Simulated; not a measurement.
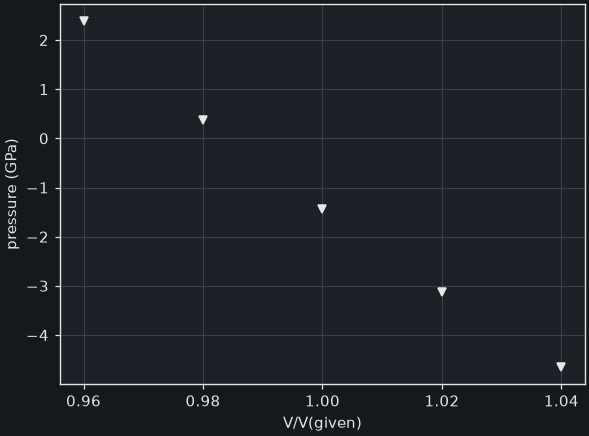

Plotted: pressure against V/V(given) for Pa, space group I4/mmm (No. 139).

Cell as given: a = 3.224 Å, b = 3.224 Å, c = 3.224 Å, α = 104.66°, β = 104.66°, γ = 119.58°; 1 atom.

How it was computed, with an electronic-structure code: periodic Kohn-Sham DFT of a crystal at fixed atoms, scaled to the stated factor times the given cell; pressure positive in compression. Level: PBE, no spin-orbit coupling.

- method: frozen-core PAW
- relativity: scalar
- k mesh: 13×13×13
- occupations: Fermi–Dirac
- smearing width: 0.05 eV
- wave cutoff: 420 eV
- PAW set: soft_2

V(given) is 25.18 Å³/atom.

Read off the course of the pressure.

It falls from 2.381 GPa at V/V(given) 0.96 to −4.645 GPa at 1.04, and changes sign near 0.98.

What does the calculation give for the volume at zero pressure from a fit of the pressures?

24.8 Å³/atom.

Note: field gradient without spin-orbit coupling on heavy atoms; no gap: field gradients move with the k mesh; no spin-orbit coupling on heavy atoms; open f shell, the state may not be the lowest; the atomic fractions, and in a volume scan the shape, are frozen while scaling, which makes layered, chain and framework solids too stiff.

Cost: 5 timed runs behind this took 4.1 to 9.7 s of wall time each (median 4.5 s), on one thread of Intel Xeon Platinum 8488C (Sapphire Rapids), where recorded. Some hosts were shared, and the program was a development build.
